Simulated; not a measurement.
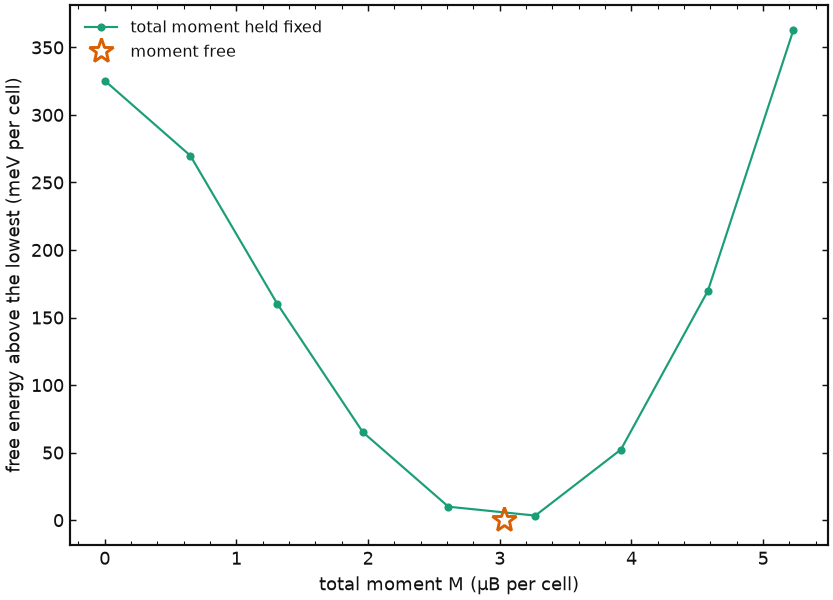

Fixed-spin-moment scan.
The run: FeSb (P6_3/mmc, 4 atoms in the cell), by DFT, PBE, PAW, plane waves, scalar-relativistic; cutoff 420 eV, 9×9×6 k-mesh, Fermi–Dirac smearing of 0.1 eV, collinear spins.

> What does the curve say about the magnetic state?

Among the held moments the energy is lowest at M = 3.3 μB. The best free run ends at M = 3.0 μB, at or below every held value. Antiparallel orders weren't tried, and these are the states found from these starts; lower ones may exist.

> How far does the point at M = 0 lie above the minimum?

About 330 meV per cell. That run is non-magnetic, so this is the energy of forming the moments, not the difference to an antiparallel order, which the scan doesn't reach.

Cost: 11 timed runs behind this (inputs of 4 atoms) took 21 to 43 s of wall time each (median 29 s), on 2 threads (processor not recorded). The program was a development build.
